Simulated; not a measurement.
## Single-point calculation of PbI$_{2}$

- system: PbI$_{2}$ (P-3m1, 3 atoms in the cell)
- method: DFT, HSE06, plane waves, PAW, no spin polarisation (unnamed code)

The structure derives from an entry of the Crystallography Open Database. The geometry comes from this level: r2scan-rvv10. Figures and captions count atoms from 1; the log counts them from 0 in places.

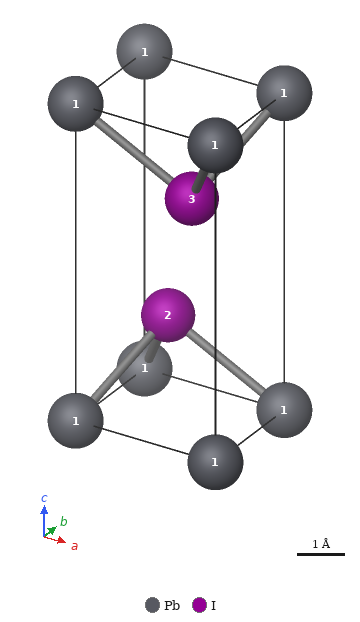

Figure 1. The input geometry (ball-and-stick view of the cell of the calculation, seen slightly off an axis; atoms are numbered from 1 in the order of the input). Near neighbours in the crystal (not all of them lie inside the picture): Pb has 6 I at 3.24 Å; I has 3 Pb at 3.24 Å.

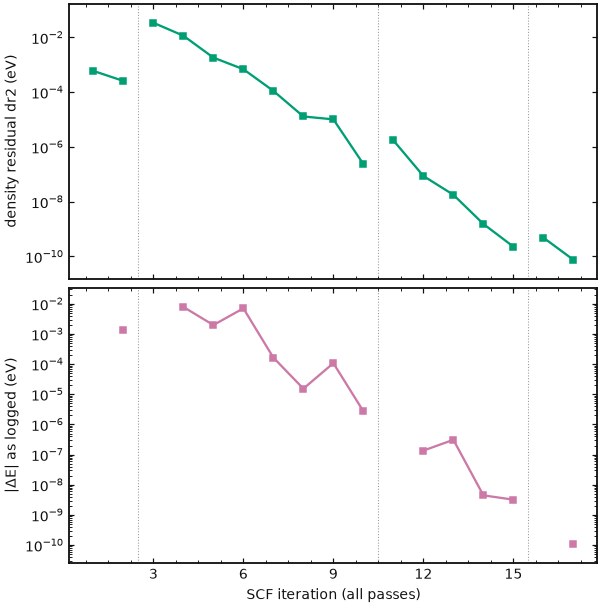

Figure 2. Convergence of the self-consistent field: density residual dr2 and size of the energy change against the SCF iteration. The run starts with a semilocal functional; after that each stretch between dotted lines is one SCF of the hybrid functional between two exact rebuilds of the exchange operator by the outer loop. Early passes are stopped at a loose threshold. The passes take 2, 8, 5 and 2 iterations.

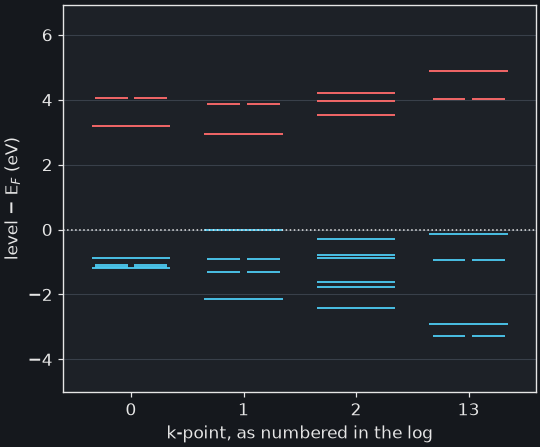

Figure 3. Kohn–Sham levels near the Fermi level (dotted) at the few k-points that the log prints; levels within 0.02 eV of each other stand side by side. Among these points the highest filled and lowest empty levels are 2.93 eV apart, which is the gap on the mesh.

The input that produced these results follows, with the program's output.

**The input**
```yaml
crystal:
  lattice:
    - [4.5657260587, 0.0, 0.0]
    - [-2.2828630293, 3.9540347535, 0.0]
    - [0.0, 0.0, 7.041082079]
  atoms:
    - { symbol: Pb, position: [0.0, 0.0, 0.0] }
    - { symbol: I, position: [0.3333333333, 0.6666666667, 0.2667794131] }
    - { symbol: I, position: [0.6666666667, 0.3333333333, 0.7332205869] }
kpoints:
  mp_grid: { grid: [6, 6, 2] }
  band_path:
    path:
      - [0.0, 0.0, 0.0]
      - [0.5, 0.0, 0.0]
      - [0.3333333333, 0.3333333333, 0.0]
      - [0.0, 0.0, 0.5]
      - [0.5, 0.0, 0.5]
      - [0.3333333333, 0.3333333333, 0.5]
    npoints: 1
hamiltonian:
  xc: hse06
scf:
  occupations: { method: fixed }
  n_extra_bands: 4
output:
  forces: true
  stress: true
  eigenvalues: true
```

Command:
```bash
dft run input.yaml --threads 4 --pin off --max-ram 5529MiB --backend cpu --events-out ev --progress --plain --runs-dir out
```

**The program's output**
```
Warning: output.stress: scf.convergence.dr2_threshold = 1e-7 eV (the SCF's general default) is looser than the 3e-10 eV advised for a printed stress (1e-10 eV for each atom of the cell: 3). What an SCF threshold leaves in a stress goes as its square root, and in the free energy as the threshold itself, and one threshold admits the most on a small cell: of the crystals measured, under no hybrid functional and no lock of the moments, on runs that ended without the residual-converged pass, on stresses that held no estimate of that error, the worst erred by over 100 MPa in a component at 1e-7 eV an atom and by under 5 at 1e-10. Set scf.convergence.dr2_threshold to 3e-10 eV or tighter. The threshold is an SCF's pass mark: one that does not reach it within its budget of iterations ends unconverged, or closes short of it on a stop that the run arms, and scf.convergence.dr2_threshold's page says what that costs each kind of run
Warning: output.stress: scf.exx.energy_threshold = 1e-6 eV is looser than the 3e-8 eV advised for a stress under a hybrid functional (1e-8 eV for each atom of the cell: 3). Every SCF of the exchange loop can meet its threshold on dr2 while the loop round them stops early: no threshold on dr2 bounds what that leaves in the stress. Set scf.exx.energy_threshold to 3e-8 eV or tighter. The threshold is the loop's pass mark: a loop that does not reach it within its budget of cycles ends unconverged, and scf.exx.energy_threshold's page has the law
scf.n_extra_bands = 4 over 24 filled bands (N_el = 48.0): the run solves 28 bands
Engine: dft, aarch64-unknown-linux-gnu
Pseudopotentials: kind: paw
Pseudopotential: Pb, paw, valence charge 14, recommended cutoff 420 eV (normal), Pb.paw
Pseudopotential: I, paw, valence charge 17, recommended cutoff 420 eV (normal), I.paw
Functional definition: HSE06
  parameter a = 0.25
  parameter omega = 0.11/bohr
  exchange = pbe_x - a*pbe_x_sr(omega) + a*exact_x_sr(omega)
  correlation = pbe_c
davidson cushion auto → on  (no smearing: the cushion is to keep the highest requested band from converging to the state above it; pin scf.eigensolver.cushion to override)
Crystal: 3 atoms, lattice volume = 127.113 Å³
Basis set: ecut = 420 eV, 2489 PW (Γ), exchange–correlation on 64×64×96 points (8 copies of the dense FFT grid, shifted against one another)
Bands: 28, of which v1, the nominal top of the filled ones, is band 24 counted from 1 (23 counted from 0)
Symmetry: 12 space group operations
Space group: P-3m1 (ITA 164), of the structure as read, at distance tolerance 5.0e-5 Å
k-points: 14 of 72
Non-local potential: Pb, projectors of the file, l = 0: 2, l = 1: 2, l = 2: 2, l = 3: 2
Non-local potential: I, projectors of the file, l = 0: 2, l = 1: 2, l = 2: 2, l = 3: 2
PAW form: soft (Blöchl's): semilocal exchange-correlation on the pseudo side does not see the compensation charge
PAW frozen core: Pb, regenerated for the run's functional, and the local potential with it (the file was generated under x = pbe(κ = 0.804, μ = 0.2195149727645171), c = pbe(β = 0.06672455060314922))
PAW frozen core: I, regenerated for the run's functional, and the local potential with it (the file was generated under x = pbe(κ = 0.804, μ = 0.2195149727645171), c = pbe(β = 0.06672455060314922))
PAW one-centre angular grid: Pb, 590 points (default); XC on 64 Gauss nodes
PAW one-centre angular grid: I, 590 points (default); XC on 96 Gauss nodes
Initial density: superposition of atomic densities (neutral atoms: chi_scale 0, normalization atom), corrected by the library's trained network
Initial wavefunctions: pseudopotential atomic-orbital guess
Functional: x = pbe(κ = 0.804, μ = 0.2195149727645171), c = pbe(β = 0.06672455060314922), warm-up for x = pbe(κ = 0.804, μ = 0.2195149727645171) + 0.25 (exact − pbe) at short range (hse, ω = 0.20786987370883472 Å⁻¹), c = pbe(β = 0.06672455060314922); HSE06 as pw.x's `hse` composes it (authors' and Libxc's form: `xc: wpbeh`)
SCF iter   1: F=—  HF=-26934.198890 eV  |F-HF|=—  |Δ(HF+E_count)|=         —  Δρ=6.44e-4  dr2=6.00e-4  ethr=1.77e-3  ⟨swp⟩=10.8  Hψ=1651  notcnv=0
preconditioner: auto → none  [insulator: Δε(μ)=2.228 eV  Ē_g=12.808 eV  n_scr=22 (ndim 8)  ℏωp=17.4 eV  f_vac=0.123]
SCF iter   2: F=-26934.200180 eV  HF=-26934.200230 eV  |F-HF|=4.97e-5  |Δ(HF+E_count)|=   1.34e-3  Δρ=3.09e-4  dr2=2.59e-4  ethr=1.25e-6  ⟨swp⟩=6.2  Hψ=1673  notcnv=0  defer=16
SCF 1 stopped early in 2 iterations: F = -26934.200180 eV  dr2 = 2.59e-4
  greatest PAW one-centre occupation: 0.999 electrons in one spin orbital (limit 2), on the I atom at site 2 (counted from 0), in its partial waves of l = 2
Initial density: handed on by an earlier stage of this run
Initial wavefunctions: those handed on with the density
Functional: x = pbe(κ = 0.804, μ = 0.2195149727645171) + 0.25 (exact − pbe) at short range (hse, ω = 0.20786987370883472 Å⁻¹), c = pbe(β = 0.06672455060314922); HSE06 as pw.x's `hse` composes it (authors' and Libxc's form: `xc: wpbeh`)
Exchange kernel: α = 0.2500, screened, ω = 0.2079 Å⁻¹, Wigner–Seitz truncation, v(0) = 1037.1015 eV·Å³, q-mesh 6×6×2, nearest image of the exchange supercell L = 14.08 Å, pair-density grid 24×24×32, without the augmentation charges, whose exchange is taken in its separable form by FFT convolution over the k-point mesh (sized by the pseudopotential files, 27×27×48 at the most), smooth part of the exact exchange by density-matrix convolution
Frozen-core exchange: fock
SCF iter   1: F=—  HF=-26947.245394 eV  |F-HF|=—  |Δ(HF+E_count)|=         —  Δρ=3.89e-3  dr2=3.45e-2  ethr=5.40e-6  ⟨swp⟩=7.0  Hψ=1851  notcnv=0
preconditioner: auto → none  [insulator: Δε(μ)=2.956 eV  Ē_g=14.423 eV  n_scr=22 (ndim 8)  ℏωp=17.4 eV  f_vac=0.123]
SCF iter   2: F=—  HF=-26947.237467 eV  |F-HF|=—  |Δ(HF+E_count)|=   7.93e-3  Δρ=1.68e-3  dr2=1.16e-2  ethr=5.40e-6  ⟨swp⟩=5.0  Hψ=1387  notcnv=0
SCF iter   3: F=—  HF=-26947.235484 eV  |F-HF|=—  |Δ(HF+E_count)|=   1.98e-3  Δρ=6.81e-4  dr2=1.84e-3  ethr=5.40e-6  ⟨swp⟩=4.0  Hψ=1252  notcnv=0
SCF iter   4: F=—  HF=-26947.242595 eV  |F-HF|=—  |Δ(HF+E_count)|=   7.11e-3  Δρ=6.90e-4  dr2=6.94e-4  ethr=2.02e-6  ⟨swp⟩=4.0  Hψ=1228  notcnv=0
SCF iter   5: F=—  HF=-26947.242431 eV  |F-HF|=—  |Δ(HF+E_count)|=   1.65e-4  Δρ=2.56e-4  dr2=1.12e-4  ethr=1.37e-6  ⟨swp⟩=2.7  Hψ=879  notcnv=0
iter 6 solved again at ethr=4.09e-9 eV; its pass at ethr=1.61e-7 eV (dr2=1.96e-6 eV) is discarded
SCF iter   6: F=—  HF=-26947.242415 eV  |F-HF|=—  |Δ(HF+E_count)|=   1.54e-5  Δρ=4.86e-5  dr2=1.30e-5  ethr=4.09e-9  ⟨swp⟩=4.0  Hψ=2217  notcnv=0
SCF iter   7: F=—  HF=-26947.242524 eV  |F-HF|=—  |Δ(HF+E_count)|=   1.08e-4  Δρ=5.61e-5  dr2=1.02e-5  ethr=4.01e-9  ⟨swp⟩=4.7  Hψ=1516  notcnv=0
SCF iter   8: F=-26947.242521 eV  HF=-26947.242521 eV  |F-HF|=3.28e-7  |Δ(HF+E_count)|=   2.74e-6  Δρ=8.01e-6  dr2=2.38e-7  ethr=4.01e-9  ⟨swp⟩=4.1  Hψ=1321  notcnv=0
SCF 2 stopped early in 8 iterations: F = -26947.242521 eV  dr2 = 2.38e-7
  Residual-converged pass: ⟨swp⟩=3.6  Hψ=1106  notcnv=0  max |occ|·‖R‖ = 6.3e-6 eV (tolerance 6.7e-6 eV)  dr2=2.39e-7  dr2_onsite=3.01e-8  max |Δocc| = 0.0e0
hybrid outer 1: dexx = +7.908e-3 eV, tail = 2.58e-5 eV
Exchange kernel: α = 0.2500, screened, ω = 0.2079 Å⁻¹, Wigner–Seitz truncation, v(0) = 1037.1015 eV·Å³, q-mesh 6×6×2, nearest image of the exchange supercell L = 14.08 Å, pair-density grid 24×24×32, without the augmentation charges, whose exchange is taken in its separable form by FFT convolution over the k-point mesh (sized by the pseudopotential files, 27×27×48 at the most), smooth part of the exact exchange by density-matrix convolution
Frozen-core exchange: fock
SCF iter   1: F=—  HF=-26947.242279 eV  |F-HF|=—  |Δ(HF+E_count)|=         —  Δρ=2.92e-5  dr2=1.74e-6  ethr=2.69e-7  ⟨swp⟩=2.6  Hψ=876  notcnv=0
preconditioner: auto → none  [insulator: Δε(μ)=2.932 eV  Ē_g=14.414 eV  n_scr=22 (ndim 8)  ℏωp=17.4 eV  f_vac=0.124]
SCF iter   2: F=—  HF=-26947.242279 eV  |F-HF|=—  |Δ(HF+E_count)|=   1.36e-7  Δρ=1.01e-5  dr2=8.71e-8  ethr=3.25e-9  ⟨swp⟩=5.0  Hψ=1325  notcnv=0
SCF iter   3: F=—  HF=-26947.242279 eV  |F-HF|=—  |Δ(HF+E_count)|=   3.10e-7  Δρ=3.72e-6  dr2=1.79e-8  ethr=1.12e-10  ⟨swp⟩=4.4  Hψ=1398  notcnv=0  defer=1
SCF iter   4: F=—  HF=-26947.242279 eV  |F-HF|=—  |Δ(HF+E_count)|=   4.45e-9  Δρ=1.05e-6  dr2=1.54e-9  ethr=3.33e-11  ⟨swp⟩=3.0  Hψ=1036  notcnv=0
SCF iter   5: F=-26947.242279 eV  HF=-26947.242279 eV  |F-HF|=1.46e-10  |Δ(HF+E_count)|=   3.21e-9  Δρ=4.36e-7  dr2=2.28e-10  ethr=2.30e-12  ⟨swp⟩=4.4  Hψ=1247  notcnv=0  defer=2
SCF 3 converged in 5 iterations: F = -26947.242279 eV  dr2 = 2.28e-10
  Residual-converged pass: ⟨swp⟩=2.9  Hψ=1044  notcnv=0  max |occ|·‖R‖ = 5.3e-7 eV (tolerance 5.4e-7 eV)  dr2=2.28e-10  dr2_onsite=2.91e-11  max |Δocc| = 0.0e0
hybrid outer 2: dexx = +3.258e-7 eV, tail = 1.19e-8 eV, Δε = 2.79e-3 eV (about 8.23e-5 eV left of the loop's levels), ΔF = 9.70e-3 eV/Å (tail 1.34e-3)
Exchange kernel: α = 0.2500, screened, ω = 0.2079 Å⁻¹, Wigner–Seitz truncation, v(0) = 1037.1015 eV·Å³, q-mesh 6×6×2, nearest image of the exchange supercell L = 14.08 Å, pair-density grid 24×24×32, without the augmentation charges, whose exchange is taken in its separable form by FFT convolution over the k-point mesh (sized by the pseudopotential files, 27×27×48 at the most), smooth part of the exact exchange by density-matrix convolution
Frozen-core exchange: fock
SCF iter   1: F=—  HF=-26947.242279 eV  |F-HF|=—  |Δ(HF+E_count)|=         —  Δρ=7.54e-7  dr2=4.87e-10  ethr=1.24e-10  ⟨swp⟩=2.8  Hψ=879  notcnv=0
preconditioner: auto → none  [insulator: Δε(μ)=2.931 eV  Ē_g=14.414 eV  n_scr=22 (ndim 8)  ℏωp=17.4 eV  f_vac=0.124]
SCF iter   2: F=-26947.242279 eV  HF=-26947.242279 eV  |F-HF|=1.09e-11  |Δ(HF+E_count)|=  1.09e-10  Δρ=3.13e-7  dr2=7.55e-11  ethr=1.02e-12 (applied; sched 1.00e-12)  ⟨swp⟩=5.0  Hψ=1486  notcnv=0
SCF 4 converged in 2 iterations: F = -26947.242279 eV  dr2 = 7.55e-11
  Residual-converged pass: ⟨swp⟩=2.1  Hψ=746  notcnv=0  max |occ|·‖R‖ = 6.7e-7 eV (tolerance 6.9e-7 eV)  dr2=7.51e-11  dr2_onsite=2.32e-11  max |Δocc| = 0.0e0
hybrid outer 3: dexx = +1.619e-10 eV, tail = 2.02e-10 eV, Δε = 2.02e-5 eV (about 4.74e-6 eV left of the loop's levels), ΔF = 2.71e-4 eV/Å (tail 1.61e-4)
NSCF: frozen V_eff on 6 k-points
hybrid SCF converged: 3 outer / 15 inner (+2 warm-up), last move |dexx| = 1.62e-10 eV, tail = 2.02e-10 eV
Stability not checked: this state was not tested for a lower state beside it, because the functional holds exact exchange (a hybrid, or Hartree-Fock), whose exchange loop this test does not read (fock_operator; see scf.lower_state_search)
Free energy (F): -26947.242279 eV
Frozen-core exchange: fock
Harris-Foulkes:  -26947.242279 eV  (|F-HF|=1.09e-11)
Internal energy: -26947.242279 eV  (E = F + TS)
E sigma→0 (E₀):  -26947.242279 eV
Fermi energy:    4.505648 eV
--- Per-component energies (eV) ---
  E_band       = -976.006988
  E_kinetic    = 662.608655
  E_local      = -5511.475332  (includes V_loc(G=0)·N_el)
  E_nonlocal   = 167.243319
  E_hartree    = 2678.588800
  E_xc         = -382.311755
  E_vxc        = -311.779004  (∫ρ·V_xc dr)
  E_exx        = -131.601079  (= α·E_x^exact, valence–valence)
  E_paw        = -20011.737468  (= ΣΔE_a)
  E_vpaw       = -1076.580096  (= ΣTr[D̂ρ^β])
  E_aug_tail   = 0.000041  (compensation charges beyond the density's cutoff)
  E_ewald      = -4418.173330
  E_core_change = -0.384130  (= ΣΔE_core)
  E_smearing   = -0.000000  (= −TS)
  E_closure    = 0.000000  (closes the sum)
  Σ components = -26947.242279   (vs F -26947.242279, Δ=3.64e-12)
--- Forces (eV/Å), atoms counted from 1 ---
  atom   1  Pb     0.00000000     0.00000000     0.00000000
  atom   2  I      0.00000000     0.00000000    -0.07383752
  atom   3  I     -0.00000000    -0.00000000     0.07383752
  max |Σ_I F_I| component: 1.16e-18 eV/Å
--- Stress (GPa, compression-positive) ---
        0.759967       0.000000       0.000000
        0.000000       0.759967       0.000000
        0.000000       0.000000       0.634790
  P = ⅓ Tr σ = 0.7182 GPa (7.182 kbar)
--- Band table (eV; the first three rows and the last of 14) ---
  k-point 0: bands = ["-41.8815", "-41.8815", "-41.8811", "-41.8811", "-41.8804", "-41.8803", "-41.8760", "-41.8760", "-41.8760", "-41.8760", "-13.3289", "-13.3289", "-13.3023", "-13.2967", "-13.2967", "-8.8037", "-8.0003", "-2.8918", "3.3068", "3.3496", "3.3496", "3.4215", "3.4215", "3.6284", "7.6871", "8.5675", "8.5675", "11.7054"]
  k-point 1: bands = ["-41.8814", "-41.8814", "-41.8812", "-41.8812", "-41.8804", "-41.8803", "-41.8761", "-41.8761", "-41.8760", "-41.8760", "-13.3289", "-13.3289", "-13.3022", "-13.2967", "-13.2967", "-8.6146", "-8.2569", "-2.6596", "2.3550", "3.1985", "3.1985", "3.6106", "3.6106", "4.5056", "7.4368", "8.3761", "8.3761", "11.6946"]
  k-point 2: bands = ["-41.8815", "-41.8815", "-41.8811", "-41.8811", "-41.8804", "-41.8803", "-41.8760", "-41.8760", "-41.8760", "-41.8760", "-13.3390", "-13.3263", "-13.3003", "-13.2974", "-13.2949", "-8.6681", "-7.9400", "-2.9645", "2.0843", "2.7408", "2.8826", "3.6208", "3.7143", "4.2239", "8.0346", "8.4624", "8.7273", "11.6830"]
  k-point 13: bands = ["-41.8815", "-41.8813", "-41.8813", "-41.8812", "-41.8802", "-41.8802", "-41.8759", "-41.8759", "-41.8759", "-41.8759", "-13.3483", "-13.3483", "-13.2935", "-13.2935", "-13.2894", "-7.9076", "-7.9076", "-3.4828", "1.2388", "1.2388", "1.5811", "3.5650", "3.5650", "4.3550", "8.5241", "8.5241", "9.3878", "12.3921"]
```

**File bands.tsv**
```
# k_distance	band_0	band_1	band_2	band_3	band_4	band_5	band_6	band_7	band_8	band_9	band_10	band_11	band_12	band_13	band_14	band_15	band_16	band_17	band_18	band_19	band_20	band_21	band_22	band_23	band_24	band_25	band_26	band_27
# fermi_ev = 4.505648
# lock_threshold_ev = 1e-6
# [0, 0, 0] at k_distance = 0.000000
# [0.5, 0, 0] at k_distance = 0.794528
# [0.3333333333, 0.3333333333, 0] at k_distance = 1.253249
# [0, 0, 0.5] at k_distance = 2.273434
# [0.5, 0, 0.5] at k_distance = 3.067963
# [0.3333333333, 0.3333333333, 0.5] at k_distance = 3.526684
# levels_relative_to = fermi_ev
# free_energy_ev = -26947.242279
# largest_residual_norms_ev = 3.807e-4 6.258e-4 4.261e-4 6.909e-4 3.826e-4 5.489e-4 3.831e-4 3.840e-4 4.134e-4 5.531e-4 2.038e-4 2.393e-4 2.586e-4 2.928e-4 3.023e-4 2.633e-4 2.506e-4 4.189e-4 8.081e-4 6.633e-4 7.030e-4 7.588e-4 9.032e-4 9.583e-4 1.104e-3 1.563e-3 1.250e-3 1.480e-3
0.000000	-46.387163	-46.387163	-46.386747	-46.386747	-46.386048	-46.385941	-46.381691	-46.381691	-46.381690	-46.381690	-17.834573	-17.834573	-17.807921	-17.802320	-17.802320	-13.309300	-12.505916	-7.397447	-1.198802	-1.156023	-1.156023	-1.084176	-1.084176	-0.877259	3.181501	4.061891	4.061891	7.199712
0.794528	-46.387153	-46.387132	-46.386885	-46.386762	-46.385910	-46.385839	-46.381651	-46.381619	-46.381519	-46.381447	-17.875999	-17.828059	-17.810110	-17.793252	-17.791005	-12.598205	-12.363188	-7.908389	-3.217739	-2.662964	-2.287344	-1.771155	-0.934941	-0.454728	3.552739	4.370930	5.428151	5.790249
1.253249	-46.387251	-46.386979	-46.386979	-46.386713	-46.385856	-46.385856	-46.381595	-46.381524	-46.381524	-46.381504	-17.853818	-17.853818	-17.799132	-17.799132	-17.795061	-12.417038	-12.417038	-8.008531	-2.744734	-2.744734	-2.546682	-1.834310	-1.834310	-0.785148	4.981347	4.981347	5.333145	7.247539
2.273434	-46.387089	-46.387089	-46.386814	-46.386814	-46.386015	-46.385997	-46.381745	-46.381745	-46.381635	-46.381635	-17.834569	-17.834569	-17.807844	-17.802323	-17.802323	-13.120266	-12.762510	-7.165244	-2.150600	-1.307156	-1.307156	-0.895008	-0.895008	0.000000	2.931143	3.870461	3.870461	7.189001
3.067963	-46.387143	-46.387048	-46.386967	-46.386773	-46.385875	-46.385847	-46.381671	-46.381606	-46.381505	-46.381452	-17.876311	-17.828080	-17.810137	-17.793190	-17.791004	-12.516949	-12.439161	-7.945058	-3.694573	-2.046564	-1.927648	-1.493901	-1.320755	-0.800991	3.888722	4.423789	4.844464	6.529240
3.526684	-46.387111	-46.386981	-46.386981	-46.386832	-46.385836	-46.385836	-46.381550	-46.381541	-46.381521	-46.381521	-17.853975	-17.853975	-17.799137	-17.799137	-17.795002	-12.413213	-12.413213	-7.988445	-3.266822	-3.266822	-2.924538	-0.940685	-0.940685	-0.150616	4.018407	4.018407	4.882149	7.886448
```

**Summary**

```json
{"quantity": "outcome", "value": "converged"}
{"quantity": "space group (tolerance 0.01 Å)", "value": "P-3m1 (164)"}
{"quantity": "electrons treated", "value": "48"}
{"quantity": "free energy", "value": "−26947.2423 eV"}
{"quantity": "Fermi energy", "value": "4.506 eV"}
{"quantity": "gap on the k-point mesh", "value": "2.93 eV"}
{"quantity": "pressure", "value": "0.72 GPa"}
{"quantity": "largest force (length of the vector)", "value": "0.074 eV/Å"}
{"quantity": "hardware", "value": "4 threads of Arm Neoverse V1, 24 GiB of memory available, shared host"}
{"quantity": "wall time", "value": "67 s (CPU time 4.2 min)"}
{"quantity": "peak memory", "value": "2.3 GiB"}
```

**Notes**

The program warns: the exchange loop's threshold is looser than advised for the stress; the SCF threshold is looser than advised for the printed stress. Spin–orbit coupling is left out, which matters for Pb.
